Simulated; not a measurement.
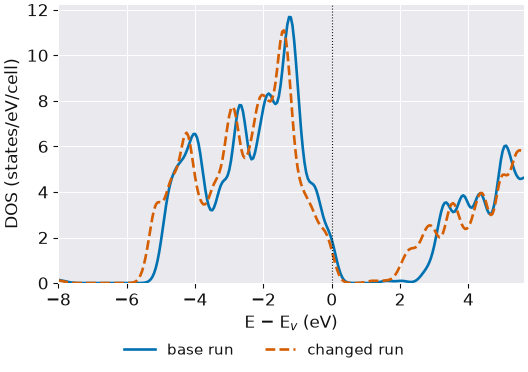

Densities of states of two runs on YBi2IO4, space group P4/mmm (No. 123), 8 atoms in the cell, each from its own valence-band top, built from the levels of each run's k mesh with Gaussians 0.4 eV wide, which blur the band edges.

Input of the base run:

```
crystal:
  lattice:
    - [3.868303, 0.0, 0.0]
    - [0.0, 3.868303, 0.0]
    - [0.0, 0.0, 9.479958]
  atoms:
    - { symbol: Bi, position: [0.5, 0.5, 0.7414] }
    - { symbol: Bi, position: [0.5, 0.5, 0.2586] }
    - { symbol: "Y", position: [0.0, 0.0, 0.0] }
    - { symbol: I, position: [0.0, 0.0, 0.5] }
    - { symbol: O, position: [0.5, 0.0, 0.858] }
    - { symbol: O, position: [0.0, 0.5, 0.858] }
    - { symbol: O, position: [0.5, 0.0, 0.142] }
    - { symbol: O, position: [0.0, 0.5, 0.142] }
  symmetry: { tolerance: 0.0003 }
kpoints:
  mp_grid: { grid: [5, 5, 2], shift: [0, 0, 0] }
magnetization:
  spin_polarized: false
scf:
  occupations: { method: fermi_dirac }
hamiltonian:
  pseudopotentials: { kind: paw }
  xc: pbe
basis:
  ecutwfc: 420
output:
  forces: true
  stress: true
  eigenvalues: true
```

Command:
```bash
dft run input.yaml --threads 1 --pin off --max-ram 2560MiB --backend cpu --events-out ev --progress --plain --runs-dir out
```

The second run changes hamiltonian.pseudopotentials from { kind: paw } to { kind: paw_fr } and magnetization from { spin_polarized: false } to { noncollinear: true, spin_orbit: true }.

Question: What do the changes do to the electronic structure?

Answer: The base run has a gap of 1.60 eV on its mesh; the changed run has a gap of 1.19 eV on its mesh.

On the base run: The atoms aren't at rest in this cell (largest force 0.4 eV/Å), so the relaxed material can differ.

Run times: of two timed runs behind this (inputs of 8 atoms), the shorter took 6.2 s of wall time and the longer 53 s, on one thread of Intel Xeon Platinum 8375C (Ice Lake). The hosts were shared, so the times are rough. The program was a development build.
